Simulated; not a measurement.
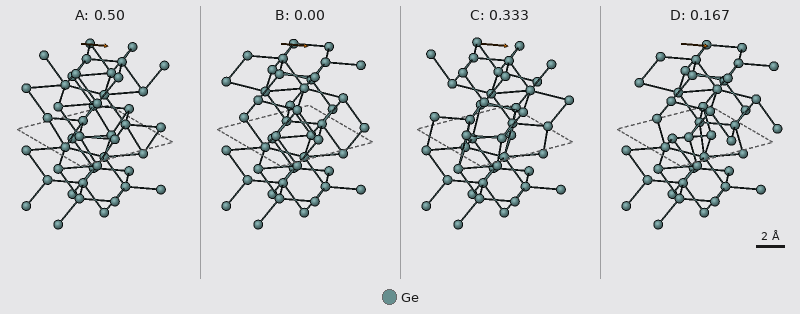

Energy scan for a crystal of Ge (Fmmm), in which the crystal above a cut along the (0 0 1) plane of the conventional cell (between a plane of Ge below and one of Ge above, 2.21 Å apart) is slid rigidly by fractions of an in-plane lattice vector 5.70 Å long (a generalised stacking fault). One cut stands in each cell, which starts 9.9 Å high; nothing is relaxed, and the dashed outline marks the cut, the arrow on top the direction of slip. A ball-and-stick model of the layers on both sides of the cut, seen obliquely from above.

Level of theory: DFT PBEsol, scalar-relativistic, plane waves, PAW. (plane-wave cutoff 420 eV; k-point mesh 12 × 12 × 5; occupations gaussian; smearing width 0.15 eV; no spin polarisation). Energies (free energies at the smearing named) are counted from the relaxed crystal.

Q: Order these geometries by energy, lowest first.

A: Lowest first: B (the slip 0.00, 0 mJ/m²), A (the slip 0.50, 298 mJ/m²), D (the slip 0.167, 432 mJ/m²), C (the slip 0.333, 617 mJ/m²). Over the whole scan: the curve starts and ends at zero, since a full lattice vector restores the crystal. Its highest computed point is 617 mJ/m² at slip 0.333. The points are too sparse to place its extrema closely. Relaxation across the fault would lower the values.

Time and hardware: 4 of the runs behind this (PBEsol single point; inputs of 8 atoms) needed 28 s to 2 min of wall time each, on 2 threads of Arm Neoverse V2. Launch command: `dft run input.yaml --threads 2 --pin off --max-ram 5120MiB --backend cpu --events-out ev --progress --plain --runs-dir out`. The hosts were shared, so the times are rough. The program was a development build.
